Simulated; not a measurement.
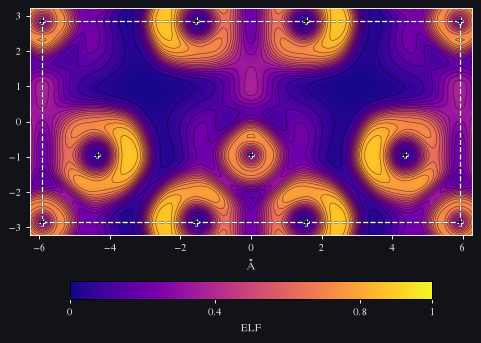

The electron localisation function on a plane through atoms (crosses mark nuclei in the plane).

Theory: DFT PBE+D3(BJ), scalar-relativistic, plane waves, PAW.

Candidates:
A. MoSe₂, a = 3.30 Å, b = 3.30 Å, c = 11.85 Å, α = 90.00°, β = 90.00°, γ = 120.00°. Space group P6₃/mmc; a point of a scan over the structure, not its minimum; not relaxed (largest force 1.8 eV/Å); computed pressure about 10 GPa in this cell; computed without spin polarisation; PAW files of the earlier set (soft_1).
B. Zn₄O₅ (slab), a = 6.54 Å, b = 6.54 Å, c = 15.50 Å, α = 90.00°, β = 90.00°, γ = 120.00°. A point of a scan over the structure, not its minimum; not relaxed (largest force 2.0 eV/Å); PAW files of the earlier set (soft_1); the program warned that a starting moment wasn't kept; spin-polarised, but the moments vanished.

Which candidate gave the map?

Candidate A: MoSe₂ on the (110) plane of the conventional cell, which holds Mo and Se. Mo–Se (2.46 Å): the ELF is about 0.50 at the midpoint.

Wall-clock times: PBE+D3(BJ) single point (6 atoms), 26 s on 2 threads; PBE+D3(BJ) relaxation (9 atoms), 7.5 min on 4 threads. They ran on Arm Neoverse N1. This isn't a like-for-like benchmark. The hosts were shared with other jobs. The program was a development build.
